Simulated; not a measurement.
A series of calculations on Ta$_{2}$C

### Vibrations

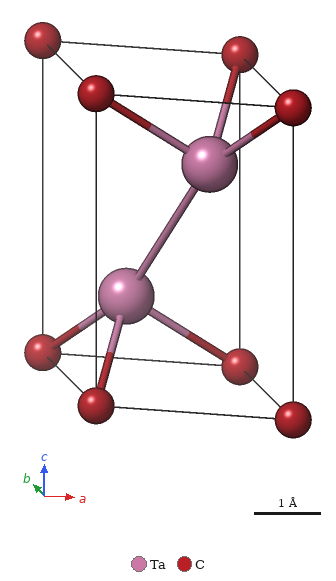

Lattice vibrations of a crystal of Ta$_{2}$C, space group P-3m1 (No. 164), at the zone centre. Style: ball-and-stick. Shown: the cell of the calculation, slightly off an axis.

These are results of an electronic-structure code, DFT PBEsol, scalar-relativistic, plane waves, PAW, not measurements. (plane-wave cutoff 420 eV; k-point mesh 18 × 18 × 8; occupations fermi dirac; smearing width 0.15 eV; no spin polarisation)

The frequencies depend somewhat on the k-mesh and the smearing.

List the optical modes.

Answer. The calculation's cell holds 3 atoms, so there are 6 optical modes, in 4 levels. The optical modes span E_g + A₁g + A₂u + E_u. No level is unstable.

```tsv
level	symmetry	frequency (cm⁻¹)	activity
1	E_g	129	Raman-active
2	A₁g	217	Raman-active
3	A₂u	647	infrared-active
4	E_u	666	infrared-active
```

In this calculation the crystal has no gap, so free carriers would screen its infrared response.

The modes drawn as arrows (one member of each degenerate set):

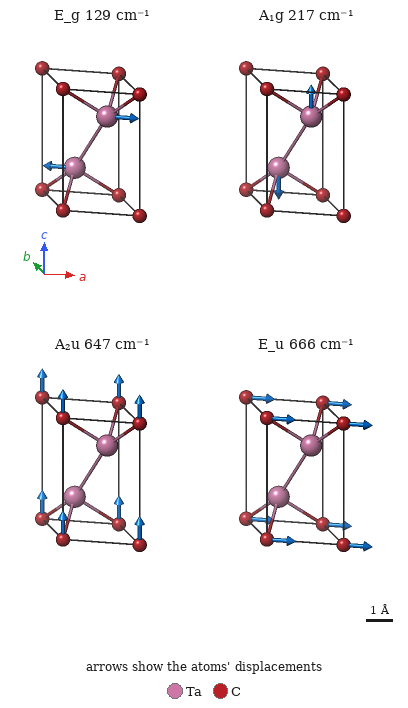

### Vibrations

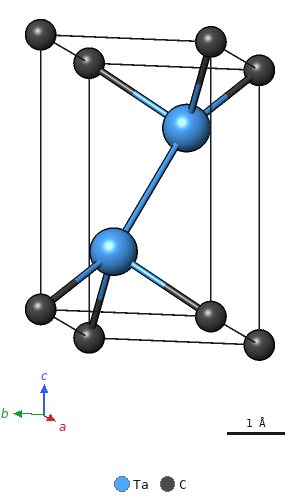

Normal modes of crystalline Ta$_{2}$C, space group P-3m1 (No. 164), at the zone centre. Style: ball-and-stick. Shown: the cell of the calculation, from a free direction.

These are results of an electronic-structure code, DFT r2SCAN, scalar-relativistic, plane waves, PAW, not measurements. Settings: plane-wave cutoff 500 eV; k-point mesh 18 × 18 × 8; occupations fermi dirac; smearing width 0.15 eV; no spin polarisation.

The frequencies depend somewhat on the k-mesh and the smearing.

Question: Which optical modes does it have, at what frequencies, and is it stable there?

Answer: The calculation's cell holds 3 atoms, so there are 6 optical modes, in 4 levels. The optical modes span E_g + A₁g + A₂u + E_u. No level is unstable.

```json
{"level": "1", "symmetry": "E_g", "frequency (cm⁻¹)": "125", "activity": "Raman-active"}
{"level": "2", "symmetry": "A₁g", "frequency (cm⁻¹)": "217", "activity": "Raman-active"}
{"level": "3", "symmetry": "A₂u", "frequency (cm⁻¹)": "631", "activity": "infrared-active"}
{"level": "4", "symmetry": "E_u", "frequency (cm⁻¹)": "652", "activity": "infrared-active"}
```

In this calculation the crystal has no gap, so free carriers would screen its infrared response.

The modes drawn as arrows (one member of each degenerate set):

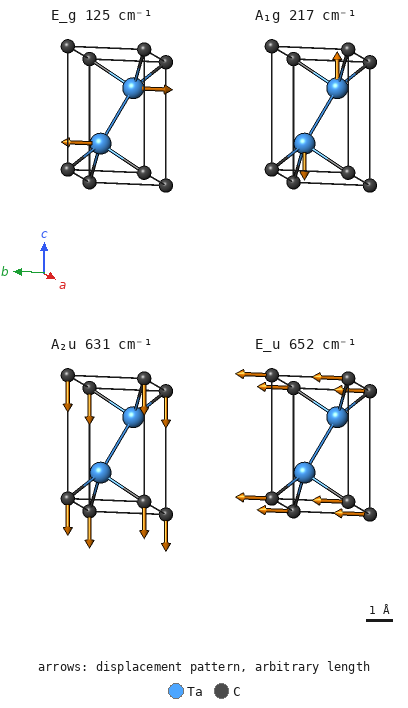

### Softest mode

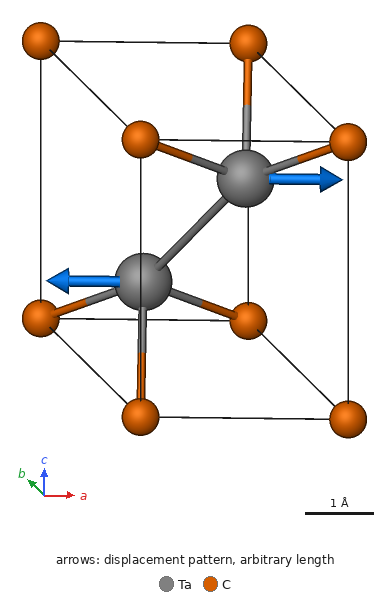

The lowest optical mode of solid Ta₂C, space group P-3m1 (No. 164), at the zone centre. Displacements are drawn as blue arrows; their common scale and sign are arbitrary. A ball-and-stick model of the cell of the calculation, seen from a free direction.

Method: DFT LDA, scalar-relativistic, plane waves, PAW.

Input file:
```yaml
crystal:
  lattice:
    - [3.0771551472, 0.0, 0.0]
    - [-1.5385775736, 2.6648945288, 0.0]
    - [0.0, 0.0, 4.8880791934]
  atoms:
    - { symbol: Ta, position: [0.3333333333, 0.6666666667, 0.2530774563] }
    - { symbol: Ta, position: [0.6666666667, 0.3333333333, 0.7469225437] }
    - { symbol: C, position: [0.0, 0.0, 0.0] }
basis:
  ecutwfc: 420
kpoints:
  mp_grid: { grid: [18, 18, 8] }
hamiltonian:
  xc: lda
scf:
  occupations: { method: fermi_dirac, width: 0.15 }
output:
  eigenvalues: true
phonons:
  method: dfpt
  eigenvectors: true
```

Command:
```bash
dft run input.yaml --threads 1 --pin off --max-ram 3072MiB --backend cpu --events-out ev --progress --plain --runs-dir out
```

The frequencies depend somewhat on the k-mesh and the smearing.

**Is the structure stable against all modes at this point?**

Yes: this softest mode has a real frequency, and so have all others here. That speaks for this wave vector alone: the rest of the zone isn't judged here. This is the E_g mode (doubly degenerate; one member of the set is drawn) at 130 cm⁻¹, the lowest optical level, Raman-active by symmetry. The C atoms stay at rest; atoms of one kind move against one another, with no net shift of their sublattice.

Wall-clock times: PBEsol phonon run, 2.9 min; LDA phonon run, 3 min; r2SCAN phonon run, 13 min. They ran on one thread of Intel Xeon Platinum 8488C (Sapphire Rapids). This isn't a like-for-like benchmark. The hosts were shared, so the times are rough. The program was a development build.
